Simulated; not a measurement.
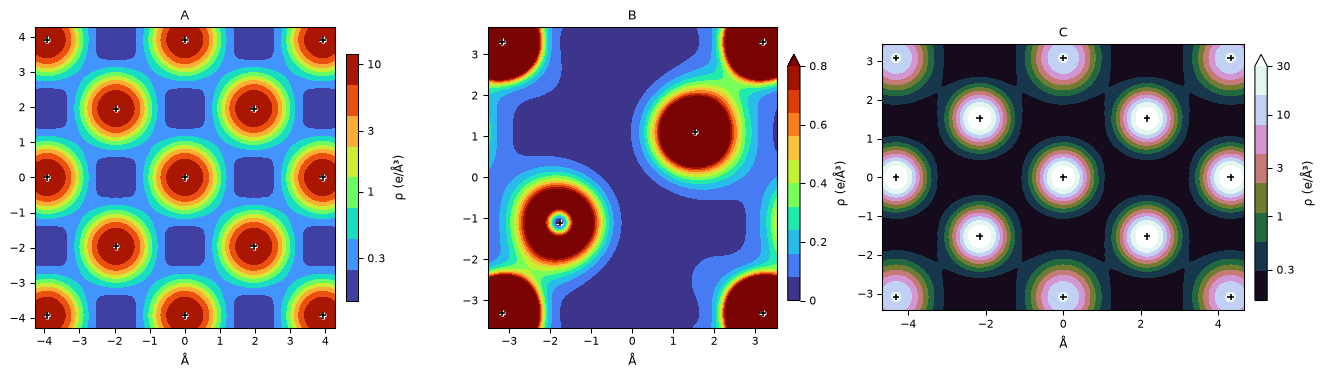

The valence electron density of 3 systems, each on a plane through atoms (crosses mark nuclei in the plane).

All numbers below come from Kohn-Sham DFT of a periodic cell, PBEsol, built-in PAW.

System 1: Pt, the (010) plane of the conventional cell. Space group Fm-3m.

```
CELL_PARAMETERS angstrom
3.92180 0.00000 0.00000
0.00000 3.92180 0.00000
0.00000 0.00000 3.92180
ATOMIC_POSITIONS crystal
Pt 0.00000 0.00000 0.00000
Pt 0.50000 0.50000 0.00000
Pt 0.50000 0.00000 0.50000
Pt 0.00000 0.50000 0.50000
```

System 2: Cu$_{3}$Sn, the (010) plane of the conventional cell. Space group Immm; a cell that goes back to a database of computed crystals (as listed there, or changed since), not necessarily the ambient phase; computed pressure about −6 GPa in this cell.

System 3: ZrSeS, the (110) plane of the conventional cell. Space group P3m1; a cell that goes back to a database of computed crystals (as listed there, or changed since), not necessarily the ambient phase; not relaxed (largest force 0.7 eV/Å); computed pressure about −6 GPa in this cell.

```
CELL_PARAMETERS angstrom
3.82357 0.00000 0.00000
-1.91179 3.31131 0.00000
0.00000 0.00000 6.35710
ATOMIC_POSITIONS crystal
Zr 0.00000 0.00000 0.01251
Se 0.66667 0.33333 0.75338
S 0.33333 0.66667 0.23411
```

Q: Match each panel to its system.

A: Panel A is system 1, Pt: the plane holds Pt. Pt–Pt (2.77 Å): ρ at the midpoint is about 0.37 e/Å³. Panel B is system 3, ZrSeS: the plane holds Zr, Se and S. Zr–S (2.62 Å): the density is about 0.4 e/Å³ at the midpoint. Panel C is system 2, Cu$_{3}$Sn: the plane holds Sn and Cu. Cu–Cu (2.64 Å): ρ at the midpoint is about 0.23 e/Å³.

Wall time of the runs: PBEsol single point (2 runs), 2.3 to 5.7 s each on one thread of Intel Xeon at 2.3 GHz; PBEsol relaxation (4 atoms), 11 s on 2 threads of Arm Neoverse V1. Launch command of the longest: `dft run input.yaml --threads 2 --pin off --max-ram 5632MiB --backend cpu --events-out ev --progress --plain --runs-dir out`. This isn't a like-for-like benchmark. The hosts were shared with other jobs. The program was a development build.
